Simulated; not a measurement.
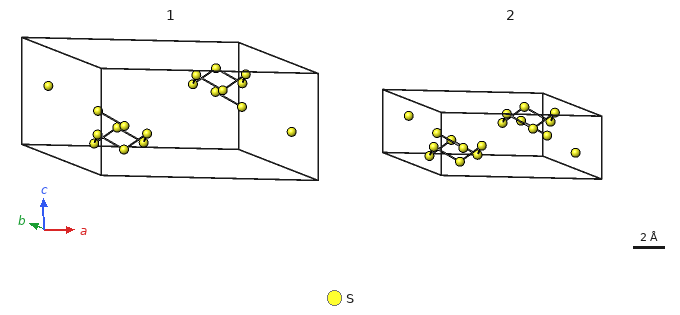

Two geometries of crystalline S (set up in R-3), drawn at one scale. One is the start of a relaxation, the other its converged end. Style: ball-and-stick. Shown: the conventional cell (3 times the calculation's cell), slightly off an axis. Lengths and directions refer to the drawn axes.

Theory: DFT, BLYP, plane waves (420 eV) with PAW, scalar-relativistic. Settings: plane-wave cutoff 420 eV; k-point mesh 5 × 5 × 5; occupations fermi dirac; smearing width 0.05 eV; no spin polarisation; cell and atoms relaxed; force threshold 0.01 eV/Å; at most 60 steps.

Which geometry has the lower energy?

Answer. Structure 1 is the relaxed one. Phase: rhombohedral S6. The largest moves relative to the cell, 0.69 Å, are those of S atoms. The volume changes by +210.3 %, with a = b 10.766 → 14.546 Å (+35.1 %), c 4.225 → 7.181 Å (+70.0 %). Near-neighbour distances that change, for instance: S–S 2.067 → 2.109 Å. The space group stays R-3 (No. 148). The energy falls by 112 meV per atom in 24 accepted moves (30 points after the start). Largest force component: 0.54 eV/Å at the start, 0.0059 eV/Å at the end. Pressure: 5.70 GPa at the start and 0.03 GPa at the end. The line search rejected the trial steps at points 11, 22 of the run, counted from 0. At 4 points the geometry stayed and the basis and grid were re-selected for the new cell (energy shift of 7.1 meV per atom at most each time). The run took 55 s on 2 threads of Intel(R) Xeon(R) 6975P-C (Granite Rapids), on a shared host, peak memory 0.79 GiB.
